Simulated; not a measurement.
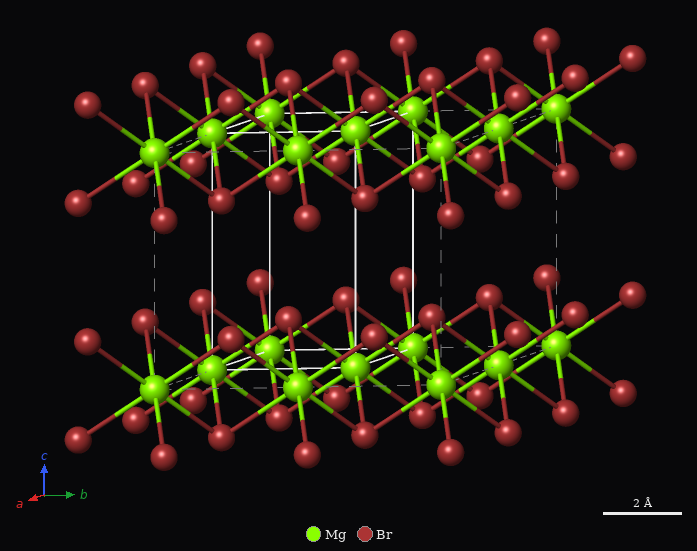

Crystal structure, ball-and-stick style, seen slightly off an axis. The drawing covers 2×2×1 cells, and the solid lines enclose one conventional unit cell. Some atoms of the next cells are drawn as well. Cell: a = 3.712 Å, b = 3.712 Å, c = 6.160 Å, α = 90.00°, β = 90.00°, γ = 120.00°.

In words:

- Chemical formula MgBr$_{2}$.
- The symmetry is that of P-3m1 (No. 164), on a primitive hexagonal lattice.
- In terms of structure types, this is cadmium iodide (CdI₂, 1T) type.
- The cell has 3 atoms, namely 1 Mg, 2 Br.
- The coordination shell of Mg holds six Br in an octahedral arrangement at about 2.6 Å. The Br atoms are each bonded to three Mg in a trigonal pyramidal arrangement at about 2.6 Å.
- The contacts within bonding distance build MgBr2 layers parallel to (001).

Starting structure: a structure listed in the Materials Project. Earlier steps of the study may have refined or changed the cell and positions. It was the input of a calculation with the program.

At this level of theory the cell isn't at rest (compressed, at 7 GPa and forces up to 0.7 eV/Å), so its distances can differ from those at equilibrium, the more so the softer the solid.

The PBE single point behind this (3 atoms in its input) took 3.2 s of wall time on one thread (processor not recorded). Launch command: `dft run input.yaml --threads 1 --pin off --max-ram 1331MiB --backend cpu --events-out ev --progress --plain --runs-dir out`. The program was a development build.
